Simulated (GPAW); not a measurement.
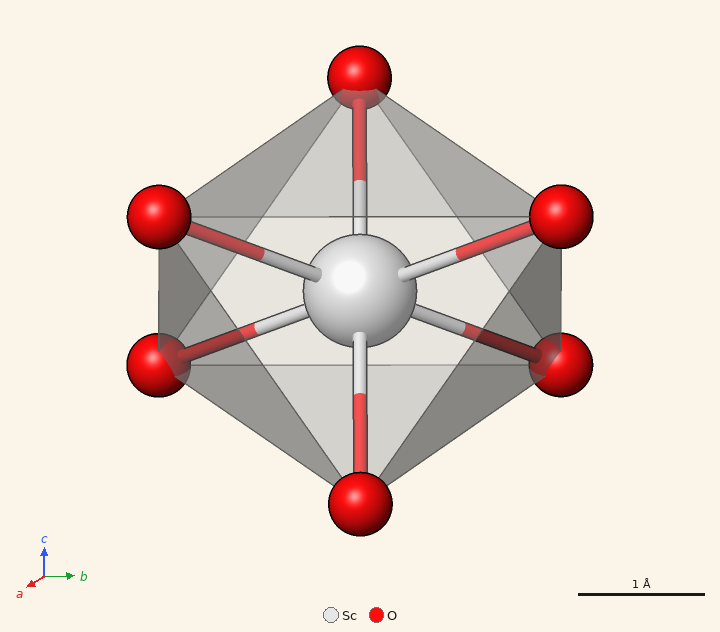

Coordination of Sc in ScCuO2 (R-3m). Continuous shape measures are computed against ideal polyhedra (0 is ideal; above about 3 the distortion is strong). Source: an entry of the Crystallography Open Database, as set up for an electronic-structure calculation.

What geometry does the central atom have?

Answer. ScO6: a clearly distorted octahedron (coordination number 6, S = 1.01; next best trigonal prism, S = 16.6).

Does the central atom sit at the centroid of its ligands?

Answer. Yes, to within 0.01 Å; the site symmetry is -3m.

How long are the bonds?

Answer. 6 × Sc–O 2.13 Å. The next neighbour, not counted, lies at 3.22 Å.

Cost: the PBE single point behind this (4 atoms in its input) took 10 min of wall time on one thread of Arm Neoverse V1. The host was shared, so the time is rough.
